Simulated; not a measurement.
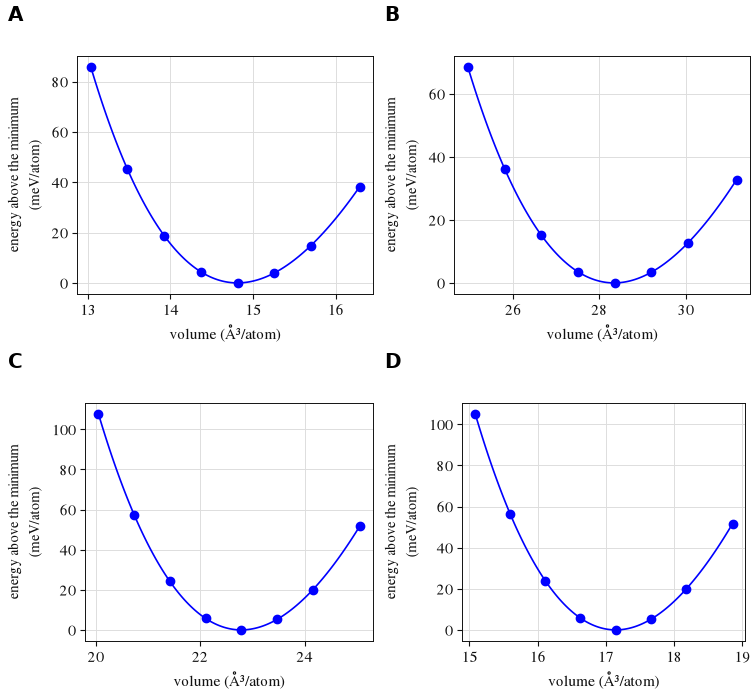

Each panel shows the energy above the minimum against volume for one of these solids: BaAgAs, P6_3/mmc (No. 194); MgCu₄Sn, F-43m (No. 216); Ti, P6/mmm (No. 191); YP, Fm-3m (No. 225).

Calculation: third-order Birch-Murnaghan fit to density functional energies at scaled volumes of the given relaxed cell, shape and atoms relaxed at each volume (as far as symmetry leaves them free); energies count from the fitted minimum; plane waves with PAW datasets, Γ-centred k mesh. Level: PBE, no spin polarisation.

> Match the panels to the solids.

A is MgCu₄Sn (energy above the minimum from 0.0 meV/atom to 85.8 meV/atom, V0 14.81 Å³/atom, B0 100 GPa); B is BaAgAs (energy above the minimum from 0.0 meV/atom to 68.5 meV/atom, V0 28.34 Å³/atom, B0 43.5 GPa); C is YP (energy above the minimum from 0.0 meV/atom to 107.7 meV/atom, V0 22.79 Å³/atom, B0 85.5 GPa); D is Ti (energy above the minimum from 0.0 meV/atom to 105.0 meV/atom, V0 17.15 Å³/atom, B0 112 GPa).

For BaAgAs, limits of the calculation: a crossing between the sampled k points may be missed; the gap is small or closes, and spin-orbit coupling could change it; odd k mesh can miss points on the zone edge.

For Ti, limits of the calculation: lies under the reference phase in this functional.

Time and hardware: 32 of the runs behind this (inputs of 2 to 6 atoms) took 3 s to 2.6 min of wall time each (median 41 s), on one thread of Arm Neoverse V1 or Arm Neoverse V2. For example: PBE single point (7 runs, 2 atoms), 3 to 4.6 s each; PBE cell relaxation (4 runs, 2 to 6 atoms), 15 s to 2.6 min each. This isn't a like-for-like benchmark. The hosts were shared with other jobs. The program was a development build.
